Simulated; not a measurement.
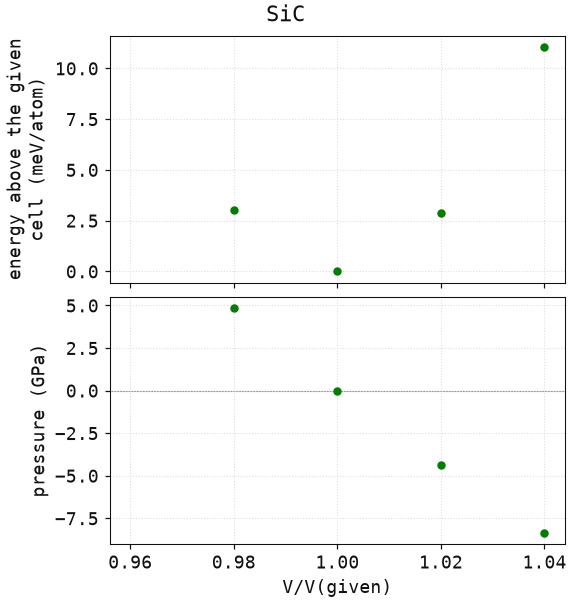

The plot gives the computed energy above the given cell and pressure against V/V(given) for SiC, space group F-43m (No. 216).

Cell as given: a = 3.074 Å, b = 3.074 Å, c = 3.074 Å, α = 60.00°, β = 60.00°, γ = 60.00°; 2 atoms.

How it was computed, with an electronic-structure code: plane-wave density functional theory, PAW datasets, Gaussian smearing 0.05 eV: equation of state, the given zero-pressure cell scaled in volume with shape and atoms relaxed (as far as symmetry leaves them free). Level: r2SCAN with D4, no spin polarisation. The state reached is without moments.

```csv
setting,value
exact exchange fraction,0
fraction rule,fixed
exchange screening,0 1/Å
wave cutoff,500 eV
k mesh,10×10×10
```

V(given) is 10.27 Å³/atom.

The point at V/V(given) 0.96 is left out of the plot. What does the calculation give there?

```csv
V/V(given),energy above the given cell (meV/atom),pressure (GPa)
0.96,12.59,10.16
```

Time and hardware: 5 of the runs behind this (inputs of 2 atoms) took 0.87 to 0.9 s of wall time each (median 0.9 s), on 4 threads of Arm Neoverse V1. The hosts were shared with other jobs. The program was a development build.
